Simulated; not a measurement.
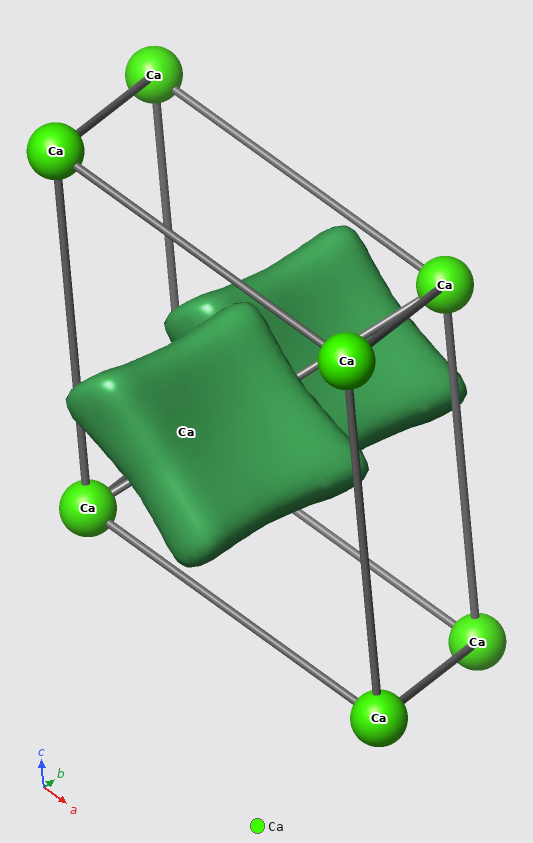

Figure. Ca. Isosurface of the electron localisation function at 0.65 (green), seen slightly off an axis. Only the valence region is drawn (cores and ρ < 0.01 e/Å³ removed). Sticks mark near contacts.

Space group P-1; changed on purpose from its base cell (cell strained at random at fixed volume).

Theory: Kohn-Sham DFT of a periodic cell, r2SCANh with D3(BJ), built-in PAW.

Where are the electrons localised?

Answer. The surface consists of one pocket between the atoms, centred on no nucleus (multi-centre or interstitial), counted in one cell of 1 atoms. Regions shared between cells count once. There are no localised bonds or lone pairs at this value. Profiles from the grid: Ca–Ca (3.80 Å): the ELF is about 0.30 at the midpoint; no localised pair shows between them. Ca–Ca (3.84 Å): the ELF is about 0.35 at the midpoint: no shared electron pair shows on this line.

Metal or insulator at this level of theory?

Answer. It has no gap at the Fermi level at this level of theory.

Timing: the r2SCANh+D3(BJ) single point behind this took 82 s (wall time) on 2 threads of Arm Neoverse V1, with a peak memory of 0.64 GiB. Launch command: `dft run input.yaml --threads 2 --pin off --max-ram 5632MiB --backend cpu --events-out ev --progress --plain --runs-dir out`. The host was shared, and the program was a development build.
